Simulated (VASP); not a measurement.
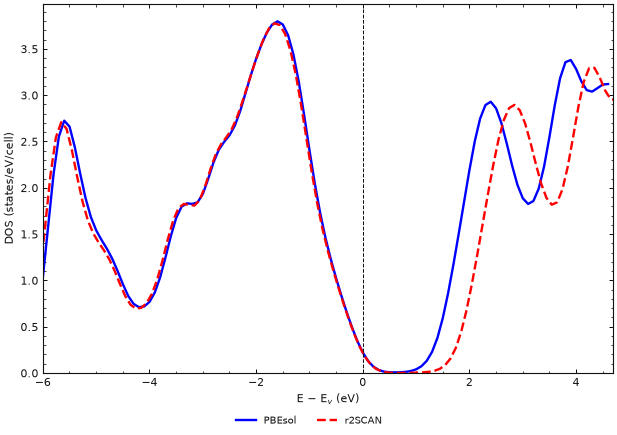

Total densities of states of wurtzite InP, space group P6_3mc, 4 atoms in the cell (a = 4.149 Å, c = 6.810 Å (hexagonal axes)), by two methods on the same cell. The DOS curves are built from the levels of the k mesh with Gaussians 0.55 eV wide, which also blur the band edges; ripples of that width can come from the mesh. Each is counted from its own valence-band top.

Q: What changes from one method to the other?

A: PBEsol gives a gap of 0.63 eV and r2SCAN gives a gap of 1.19 eV.

Settings. PBEsol: VASP PAW PBE potentials, release 64 (In_d, P), no spin polarisation, no spin-orbit coupling, 12×12×6 k mesh, 520 eV cutoff, Gaussian smearing of 0.02 eV (VASP 6.6.1). r2SCAN: VASP PAW PBE potentials, release 64 (In_d, P), no spin polarisation, no spin-orbit coupling, 12×12×6 k mesh, 520 eV cutoff, Gaussian smearing of 0.02 eV (VASP).

Gaps are the smallest over all k points computed. The PAW data sets were made with another functional. Spin-orbit coupling is left out, which matters for In. LDA, GGA and most meta-GGA functionals understate gaps. The usual form of InP is zincblende. The cell was derived from a database entry in an earlier step, so it needn't be the measured one.

Wall-clock times with 4 atoms in the input: PBEsol band structure, 7 min; r2SCAN band structure, 39 min. They ran on one MPI rank of AMD EPYC 9R45 (Zen 5). Launch command: `mpirun -np 1 vasp_std > vasp.out`. The times give a sense of scale, and aren't a controlled comparison. The hosts were shared with other jobs.
